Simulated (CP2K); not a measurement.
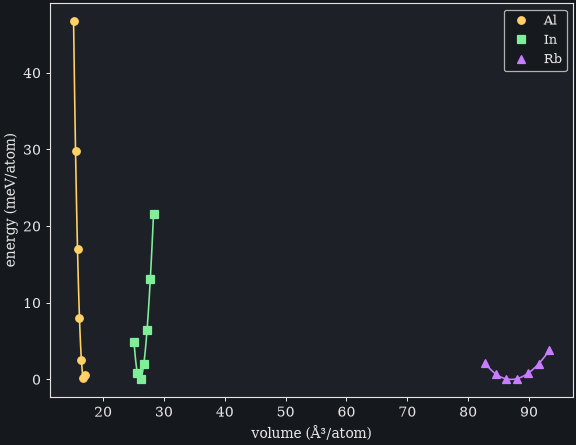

Calculation (CP2K 2026.2): DFT in Gaussian orbitals with a plane-wave density, no spin polarisation; energies at scaled volumes of the given cell, shape and fractions fixed, counted from the fit's minimum, third-order Birch-Murnaghan fit. Level: PBEsol.

occupations Fermi–Dirac; smearing width 0.05 eV; potentials GTH PBE with UZH TZVP basis; density cutoff 6123 eV.

Figure. Energy against volume, with one curve for each element, for Al, In and Rb (all in space group Im-3m (No. 229)).

Settings that differ: Al: k mesh 12×12×12; In: k mesh 10×10×10; Rb: k mesh 7×7×7.

The fitted equilibrium volumes, smallest first, are Al 16.862, In 26.036, Rb 87.049 Å³/atom. The fitted bulk moduli, smallest first, are Rb 3.0, In 41.7, Al 72.5 GPa.

Timing: 3 timed runs behind this (PBEsol equation of state) took 1.7 to 8.8 min of wall time each, on one thread of Arm Neoverse V2. The hosts were shared, so the times are rough.
